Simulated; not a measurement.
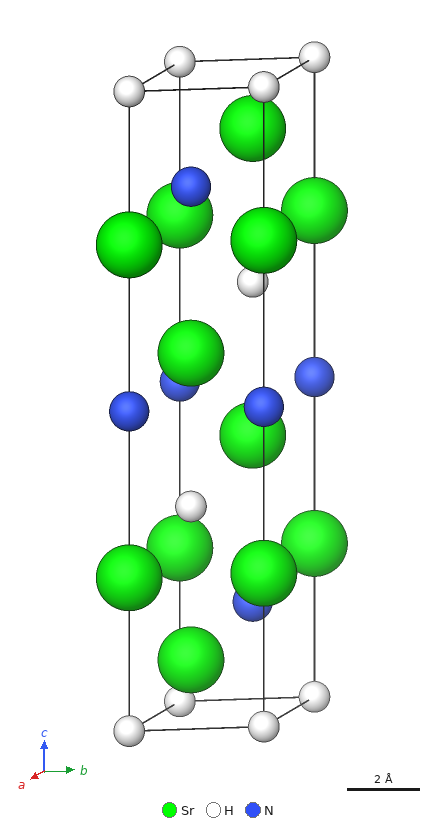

View slightly off an axis, drawn as a spheres-only model. The parallelepiped is the conventional unit cell.

Sr2HN, space group R-3m (No. 166), a = 3.806 Å, b = 3.806 Å, c = 18.419 Å, α = 90.00°, β = 90.00°, γ = 120.00°. The cell started as a structure listed in the Materials Project. The cell was then strained or its atoms displaced on purpose. A calculation with the program used it as input.

This one geometry was computed with an electronic-structure code (DFT, plane waves, PAW) at three levels of theory: r2SCAN, PBE and HSE06. It was relaxed with r2SCAN and then strained.

Question: How does the band gap change with the level of theory?

Answer: PBE: a gap of 1.84 eV, indirect; r2SCAN: a gap of 2.13 eV, indirect; HSE06: a gap of 2.73 eV, indirect.

Question: Collect the results in a table.

Answer:
| level | cutoff (eV) | k-mesh of the run's cell | gap (eV) | pressure (GPa) |
| --- | --- | --- | --- | --- |
| r2SCAN | 500 | 8×8×8 | 2.13 | 1.0 |
| PBE | 420 | 8×8×8 | 1.84 | 1.7 |
| HSE06 | 420 | 6×6×6 | 2.73 | 0.6 |

Gaps are taken on the k-mesh or band path of each run.

Wall times with 4 atoms in the input: PBE single point, 2 s; r2SCAN single point, 4.2 s; HSE06 single point, 1.8 min. They ran on 4 threads of Intel Xeon Platinum 8259CL (Skylake/Cascade Lake). Each time covers all that its run computed. The hosts were shared, and the program was a development build.
